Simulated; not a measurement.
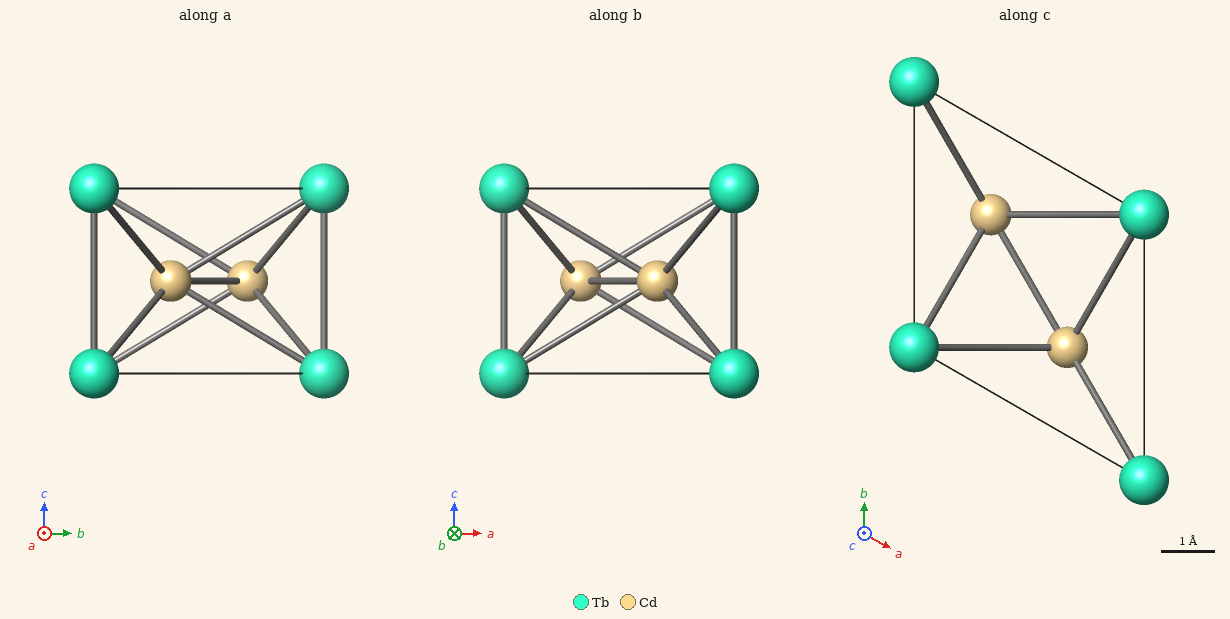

Ball-and-stick representation of a periodic structure, projected along the a axis, along the b axis and along the c axis. The lines enclose the conventional unit cell; boundary atoms appear with their images.

The lattice constants are a = 5.013 Å, b = 5.013 Å, c = 3.494 Å, α = 90.00°, β = 90.00°, γ = 120.00°.

Bonds shown: Cd–Cd up to 3.24 Å, Cd–Tb up to 3.79 Å, Tb–Tb up to 3.87 Å (cut-off distances).

The composition is TbCd₂.

> Which space group does it belong to?

P6/mmm (No. 191), with Tb on 1a and Cd on 2d.

> What is the name of this structure type?

AlB₂ type.

> What extended units do the bonds make?

The bonds build a three-dimensional framework.

The structure comes from a structure as deposited in the Crystallography Open Database. The geometry was optimised with DFT, PBE, PAW with the program's default frozen-core files, scalar-relativistic.

Run time: the run behind this (3 atoms in its input) needed 2.8 min (wall time) on one thread (processor not recorded). Command: `dft run input.yaml --threads 1 --pin off --max-ram 6144MiB --backend cpu --events-out ev --progress --plain --runs-dir out`. The program was a development build.
